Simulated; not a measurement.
Input file:

```
crystal:
  lattice:
    - [4.0173899571, 0.0, 0.0]
    - [0.0, 4.0173899571, 0.0]
    - [0.0, 0.0, 4.40024722]
  atoms:
    - { symbol: Zr, position: [0.0, 0.0, 0.0] }
    - { symbol: Pb, position: [0.5, 0.5, 0.5] }
    - { symbol: O, position: [0.5, 0.0, 0.0] }
    - { symbol: O, position: [0.0, 0.0, 0.5] }
    - { symbol: O, position: [0.0, 0.5, 0.0] }
basis:
  ecutwfc: 520.0
kpoints:
  mp_grid: { grid: [8, 8, 8] }
hamiltonian:
  xc: pbesol
  pseudopotentials: { kind: paw }
scf:
  occupations: { method: gaussian, width: 0.05 }
output:
  forces: true
  stress: true
  eigenvalues: true
  write_density: true
  write_potential: true
  elf: true
  volumetric_format: npy
```

Launched as:

```sh
dft run input.yaml --threads 1 --pin off --max-ram 2048MiB --backend cpu --events-out ev --progress --plain --runs-dir out
```

Below, planes, directions and counts refer to the conventional cell (a = 4.02 Å, b = 4.02 Å, c = 4.40 Å, α = 90.00°, β = 90.00°, γ = 90.00°).

Space group P4/mmm; a cell that goes back to a database of computed crystals (as listed there, or changed since), not necessarily the ambient phase; computed pressure about 2 GPa in this cell.

Level of theory: DFT PBEsol, scalar-relativistic, plane waves, PAW.

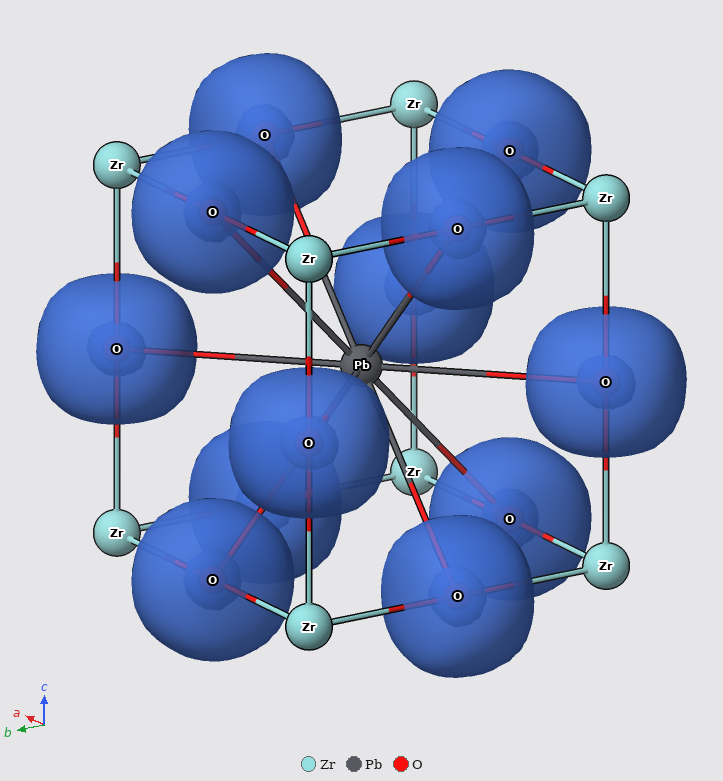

ZrPbO3. Isosurface of the ELF at 0.65 (blue), seen at an oblique angle. Core shells and regions of very low density are left out. Sticks mark near contacts.

What do the ELF domains correspond to?

Answer. The ELF exceeds this value in three regions wrapped around O (the valence shell of each), counted in one cell of 5 atoms. Any copies at cell faces, edges or corners count once. Profiles from the grid: Zr–O (2.01 Å): the ELF peaks at about 0.85 in the valence shell of O, 0.6 Å from its nucleus, and drops to about 0.20 between the two atoms; no localised pair shows between them. Pb–O (2.84 Å): the ELF is about 0.15 at the midpoint; no localised pair shows between them.

Metal or insulator at this level of theory?

Answer. It is gapped, with a Kohn–Sham gap of 2.0 eV at the computed k-points (the band edges may lie off the mesh, which would make the gap smaller).

Timing: the PBEsol single point behind this (5 atoms in its input) needed 26 s of wall time on one thread of Arm Neoverse N1, with a peak memory of 0.44 GiB. The host was shared, so the time is rough. The program was a development build.
